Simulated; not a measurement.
# W2C: one candidate structure

Aim: relax W2C from this start, structure listed in a database for this formula (Pbcn, No. 60), and see where it ends.

Method: DFT PBE, scalar-relativistic, plane waves, PAW.

1 further run of the same task is left out (it didn't finish).

### 1 The structure to begin with

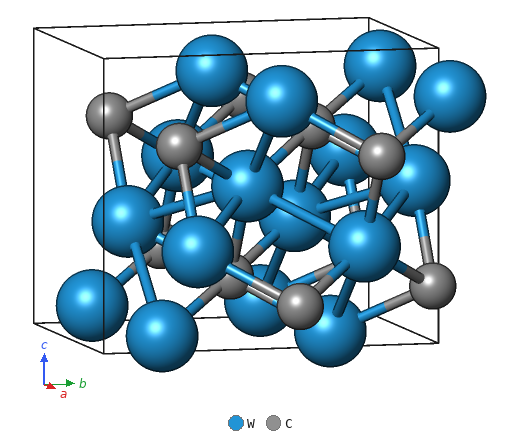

The starting structure, seen slightly off an axis (tungsten blue, carbon grey). 2×1×1 cells are drawn. Atoms on the faces are drawn again on the opposite ones.

Structure file:

```cif
data_structure
_symmetry_space_group_name_H-M 'Pbcn'
_symmetry_Int_Tables_number 60
_cell_length_a 4.7563
_cell_length_b 6.1110
_cell_length_c 5.2373
_cell_angle_alpha 90.000
_cell_angle_beta 90.000
_cell_angle_gamma 90.000
_cell_volume 152.23
loop_
_atom_site_label
_atom_site_type_symbol
_atom_site_symmetry_multiplicity
_atom_site_Wyckoff_symbol
_atom_site_fract_x
_atom_site_fract_y
_atom_site_fract_z
_atom_site_occupancy
W1 W 8 d 0.24480 0.12358 0.08119 1
C1 C 4 c 0.50000 0.12175 0.75000 1
```

### 2 Probe: one point at the start

input.yaml

```yaml
crystal:
  lattice:
    - [4.756322, 0.0, 0.0]
    - [0.0, 6.111034, 0.0]
    - [0.0, 0.0, 5.237265]
  atoms:
    - { symbol: W, position: [0.244805, 0.12358, 0.081187] }
    - { symbol: W, position: [0.744805, 0.37642, 0.918813] }
    - { symbol: W, position: [0.255195, 0.37642, 0.581187] }
    - { symbol: W, position: [0.755195, 0.12358, 0.418813] }
    - { symbol: W, position: [0.244805, 0.87642, 0.581187] }
    - { symbol: W, position: [0.744805, 0.62358, 0.418813] }
    - { symbol: W, position: [0.255195, 0.62358, 0.081187] }
    - { symbol: W, position: [0.755195, 0.87642, 0.918813] }
    - { symbol: C, position: [0.5, 0.12175, 0.75] }
    - { symbol: C, position: [0.0, 0.37825, 0.25] }
    - { symbol: C, position: [0.5, 0.87825, 0.25] }
    - { symbol: C, position: [0.0, 0.62175, 0.75] }
basis:
  ecutwfc: 420
kpoints:
  mp_grid: { grid: [4, 4, 4] }
hamiltonian:
  xc: pbe
scf:
  occupations: { method: gaussian, width: 0.1 }
  lower_state_search: "off"
output:
  forces: true
  stress: true
  eigenvalues: true
```

Launch:

```sh
> dft run input.yaml --threads 1 --pin off --max-ram 2560MiB --backend cpu --events-out ev --progress --plain --runs-dir out
```

Standard output:

```text
Warning: RAYON_NUM_THREADS=1 ignored (pool sized by the plan → 1); use --threads N
Engine: dft, aarch64-unknown-linux-gnu
Pseudopotentials: kind: paw
Pseudopotential: W, paw, valence charge 14, recommended cutoff 420 eV (normal), W.paw
Pseudopotential: C, paw, valence charge 4, recommended cutoff 420 eV (normal), C.paw
Functional definition: PBE
  parameter kappa = 0.804
  parameter beta = 0.06672455060314922
  exchange = pbe_x(kappa = kappa, mu = beta*pi^2/3)
  correlation = pbe_c(beta = beta)
Crystal: 12 atoms, lattice volume = 152.227 Å³
Basis set: ecut = 420 eV, 2959 PW (Γ), exchange–correlation on 64×90×72 points (8 copies of the dense FFT grid, shifted against one another)
Bands: 77, of which v1, the nominal top of the filled ones, is band 64 counted from 1 (63 counted from 0)
Symmetry: 8 space group operations
Space group: Pbcn (ITA 60), of the structure as read, at distance tolerance 5.3e-5 Å
k-points: 27 of 64
Non-local potential: W, projectors of the file, l = 0: 3, l = 1: 2, l = 2: 2, l = 3: 1
Non-local potential: C, projectors of the file, l = 0: 2, l = 1: 2, l = 2: 1
PAW form: soft (Blöchl's): semilocal exchange-correlation on the pseudo side does not see the compensation charge
PAW one-centre angular grid: W, 590 points (default); XC on 64 Gauss nodes
PAW one-centre angular grid: C, 110 points (default); XC on 64 Gauss nodes
Initial density: superposition of atomic densities (neutral atoms: chi_scale 0, normalization atom), corrected by the library's trained network
Initial wavefunctions: pseudopotential atomic-orbital guess
Functional: x = pbe(κ = 0.804, μ = 0.2195149727645171), c = pbe(β = 0.06672455060314922)
SCF iter   1: F=—  HF=-84082.717118 eV  |F-HF|=—  |Δ(HF+E_count)|=         —  Δρ=5.80e-3  dr2=2.64e-2  ethr=1.77e-3  ⟨swp⟩=5.7  Hψ=7760  notcnv=0  defer=1
preconditioner: auto → Kerker (q_TF=auto, 2.651 Å⁻¹)  [metal: Δε(μ)=0.024 eV  Ē_g=6.925 eV  σ=0.100 eV  W_gap=0.13  n_scr=44 (ndim 8)  ℏωp=24.1 eV  f_vac=0.000  D(μ)=8.81/eV (n_scr^D=86)]
SCF iter   2: F=—  HF=-84082.717856 eV  |F-HF|=—  |Δ(HF+E_count)|=   7.38e-4  Δρ=3.33e-3  dr2=8.69e-3  ethr=2.07e-5  ⟨swp⟩=2.3  Hψ=3212  notcnv=0  defer=1
SCF iter   3: F=—  HF=-84082.719276 eV  |F-HF|=—  |Δ(HF+E_count)|=   1.42e-3  Δρ=3.78e-4  dr2=1.88e-4  ethr=6.79e-6  ⟨swp⟩=2.0  Hψ=2640  notcnv=0  defer=1
SCF iter   4: F=—  HF=-84082.719269 eV  |F-HF|=—  |Δ(HF+E_count)|=   6.54e-6  Δρ=7.83e-5  dr2=1.06e-5  ethr=1.47e-7  ⟨swp⟩=2.0  Hψ=2755  notcnv=0  defer=1
SCF iter   5: F=—  HF=-84082.719185 eV  |F-HF|=—  |Δ(HF+E_count)|=   8.42e-5  Δρ=1.78e-5  dr2=4.87e-7  ethr=8.28e-9  ⟨swp⟩=2.0  Hψ=2685  notcnv=0  defer=1
SCF iter   6: F=-84082.719185 eV  HF=-84082.719185 eV  |F-HF|=5.53e-9  |Δ(HF+E_count)|=   2.41e-8  Δρ=3.06e-6  dr2=1.49e-8  ethr=7.81e-11  ⟨swp⟩=10.7  Hψ=8828  notcnv=0
SCF 1 converged in 6 iterations: F = -84082.719185 eV  dr2 = 1.49e-8
SCF converged after 6 iterations
Free energy (F): -84082.719185 eV
Harris-Foulkes:  -84082.719185 eV  (|F-HF|=5.53e-9)
Internal energy: -84082.675254 eV  (E = F + TS)
E sigma→0 (E₀):  -84082.697220 eV
Entropy (-TS):   -0.043931 eV (-3.661 meV/atom)
Fermi energy:    21.268188 eV
--- Per-component energies (eV) ---
  E_band       = -679.449201
  E_kinetic    = 3967.296594
  E_local      = -5401.154051  (includes V_loc(G=0)·N_el)
  E_nonlocal   = 106.601114
  E_hartree    = 1913.801907
  E_xc         = -2331.612394
  E_vxc        = -2153.818100  (∫ρ·V_xc dr)
  E_paw        = -68895.644687  (= ΣΔE_a)
  E_vpaw       = -1025.977760  (= ΣTr[D̂ρ^β])
  E_aug_tail   = -0.000486  (compensation charges beyond the density's cutoff)
  E_ewald      = -13441.963251
  E_smearing   = -0.043931  (= −TS)
  E_closure    = 0.000000  (closes the sum)
  Σ components = -84082.719185   (vs F -84082.719185, Δ=0.00e0)
--- Forces (eV/Å), atoms counted from 1 ---
  atom   1  W      0.07072583     0.02985292    -0.05452396
  atom   2  W      0.07072583    -0.02985292     0.05452396
  atom   3  W     -0.07072583    -0.02985292    -0.05452396
  atom   4  W     -0.07072583     0.02985292     0.05452396
  atom   5  W      0.07072583    -0.02985292    -0.05452396
  atom   6  W      0.07072583     0.02985292     0.05452396
  atom   7  W     -0.07072583     0.02985292    -0.05452396
  atom   8  W     -0.07072583    -0.02985292     0.05452396
  atom   9  C      0.00000000    -0.01744694     0.00000000
  atom  10  C      0.00000000     0.01744694    -0.00000000
  atom  11  C      0.00000000     0.01744694     0.00000000
  atom  12  C      0.00000000    -0.01744694    -0.00000000
  max |Σ_I F_I| component: 6.94e-18 eV/Å
--- Stress (GPa, compression-positive) ---
       -2.387473       0.000000       0.000000
        0.000000      -1.815020       0.000000
        0.000000       0.000000      -1.917697
  P = ⅓ Tr σ = -2.0401 GPa (-20.401 kbar)
--- Band table (eV; the first three rows and the last of 27) ---
  k-point 0: bands = ["-53.3732", "-53.3200", "-53.3175", "-53.3166", "-53.3034", "-53.2960", "-53.2953", "-53.2930", "-18.2051", "-18.0382", "-17.8933", "-17.8932", "-17.8429", "-17.8360", "-17.7987", "-17.7268", "-17.7246", "-17.7000", "-17.6362", "-17.6026", "-17.5609", "-17.5569", "-17.5493", "-17.5449", "-17.5322", "-17.4010", "-17.3619", "-17.3389", "-17.3174", "-17.2445", "-17.2235", "-17.1671", "6.4849", "8.6530", "8.7086", "9.3028", "12.7096", "12.8524", "13.6374", "14.1364", "14.9485", "14.9819", "15.1807", "15.2035", "15.8604", "16.1572", "16.2110", "16.2713", "16.5098", "16.7209", "17.0546", "17.7530", "17.8604", "17.8981", "18.0841", "18.0944", "19.0786", "19.4338", "19.6710", "19.7000", "19.9841", "20.0919", "20.3130", "20.4528", "20.5683", "21.7277", "21.7649", "22.4568", "22.5069", "22.7544", "22.9877", "23.7779", "24.1324", "24.2090", "24.2123", "24.2791", "24.7697"]
  k-point 1: bands = ["-53.3660", "-53.3276", "-53.3195", "-53.3171", "-53.3009", "-53.2959", "-53.2954", "-53.2926", "-18.1789", "-18.0086", "-17.9688", "-17.8435", "-17.8359", "-17.8303", "-17.7824", "-17.7779", "-17.7756", "-17.7236", "-17.6097", "-17.5924", "-17.5676", "-17.5557", "-17.5333", "-17.4910", "-17.4682", "-17.4542", "-17.4064", "-17.3489", "-17.2870", "-17.2413", "-17.2382", "-17.1788", "6.8044", "8.3816", "8.7673", "9.2344", "12.8942", "13.2338", "13.2482", "13.4018", "14.3346", "15.1457", "15.6890", "15.7369", "15.9181", "16.0148", "16.1740", "16.4111", "16.4126", "16.5901", "16.8405", "17.3924", "17.4357", "18.1170", "18.3362", "18.6333", "18.7585", "19.0392", "19.1846", "19.3546", "19.9569", "20.3576", "20.4175", "20.9210", "21.4492", "21.8719", "22.3818", "22.5492", "22.8136", "22.9005", "23.0697", "23.2371", "23.7238", "23.8881", "23.9640", "24.1375", "24.4935"]
  k-point 2: bands = ["-53.3480", "-53.3480", "-53.3183", "-53.3183", "-53.2956", "-53.2956", "-53.2956", "-53.2956", "-18.1099", "-18.1099", "-17.8547", "-17.8547", "-17.8478", "-17.8478", "-17.8285", "-17.8285", "-17.6878", "-17.6878", "-17.6159", "-17.6159", "-17.5666", "-17.5666", "-17.5386", "-17.5386", "-17.4320", "-17.4320", "-17.4085", "-17.4085", "-17.2428", "-17.2428", "-17.2171", "-17.2171", "7.5879", "7.5879", "9.0252", "9.0252", "12.9353", "12.9353", "13.3691", "13.3691", "14.5339", "14.5339", "15.8235", "15.8235", "16.0282", "16.0282", "16.4139", "16.4139", "16.4197", "16.4197", "17.0112", "17.0112", "17.6252", "17.6252", "18.3593", "18.3593", "18.5989", "18.5989", "19.0851", "19.0851", "20.6628", "20.6628", "21.3899", "21.3899", "21.6243", "21.6243", "21.8929", "21.8929", "23.1998", "23.1998", "23.8131", "23.8131", "24.2238", "24.2238", "24.2403", "24.2403", "24.4699"]
  k-point 26: bands = ["-53.3167", "-53.3167", "-53.3167", "-53.3167", "-53.3121", "-53.3121", "-53.3121", "-53.3121", "-18.0219", "-18.0219", "-18.0219", "-18.0219", "-17.8070", "-17.8070", "-17.8070", "-17.8070", "-17.6264", "-17.6264", "-17.6264", "-17.6264", "-17.5137", "-17.5137", "-17.5137", "-17.5137", "-17.4420", "-17.4420", "-17.4420", "-17.4420", "-17.2680", "-17.2680", "-17.2680", "-17.2680", "8.2896", "8.2896", "8.2896", "8.2896", "13.7080", "13.7080", "13.7080", "13.7080", "15.0151", "15.0151", "15.0151", "15.0151", "15.9850", "15.9850", "15.9850", "15.9850", "17.3897", "17.3897", "17.3897", "17.3897", "17.7882", "17.7882", "17.7882", "17.7882", "19.2083", "19.2083", "19.2083", "19.2083", "20.1596", "20.1596", "20.1596", "20.1596", "20.4899", "20.4899", "20.4899", "20.4899", "23.1837", "23.1837", "23.1837", "23.1837", "23.6468", "23.6468", "23.6468", "23.6468", "23.8917"]
```

It took 15 s on 1 thread of Arm Neoverse V2, shared host; peak memory 0.51 GiB.

Read-out: pressure -2.0 GPa, largest force 0.09 eV/Å, gap on this mesh none (metal). By this gap the next run takes a mesh of 8×6×8.

(Part 1 of 2 ends here.)
